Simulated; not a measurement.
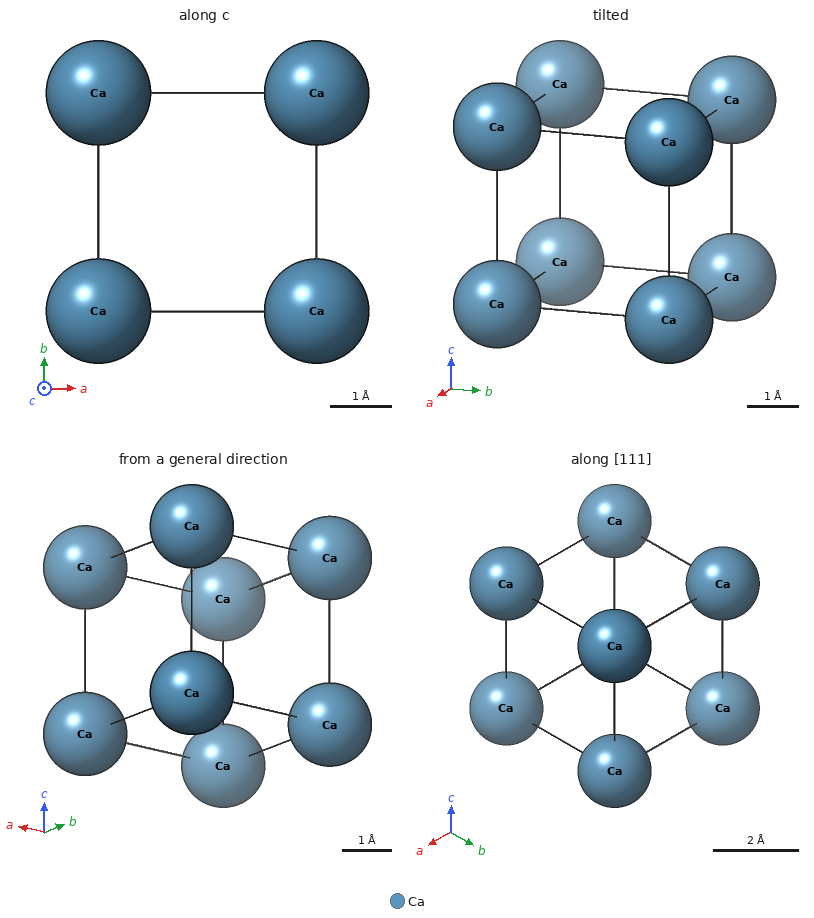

We look at a spheres-only model of the crystal along the c axis, slightly off an axis, from a general direction and along [111]. The parallelepiped is the conventional unit cell.

### Count the atoms in the cell.

1 (calcium), counting shared atoms by their share.

### State the lattice type.

Primitive cubic.

### What is the Hermann-Mauguin symbol of the space group?

Pm-3m (No. 221), with Ca on 1a.

### Structure type?

Simple cubic (α-Po type).

Its origin is a structure listed in the Materials Project. The cell was then strained or its atoms displaced on purpose. It was run through an electronic-structure code as a DFT input.

Run time: the PBEsol single point behind this took 5.1 s (wall time) on one thread (processor not recorded). The program was a development build.
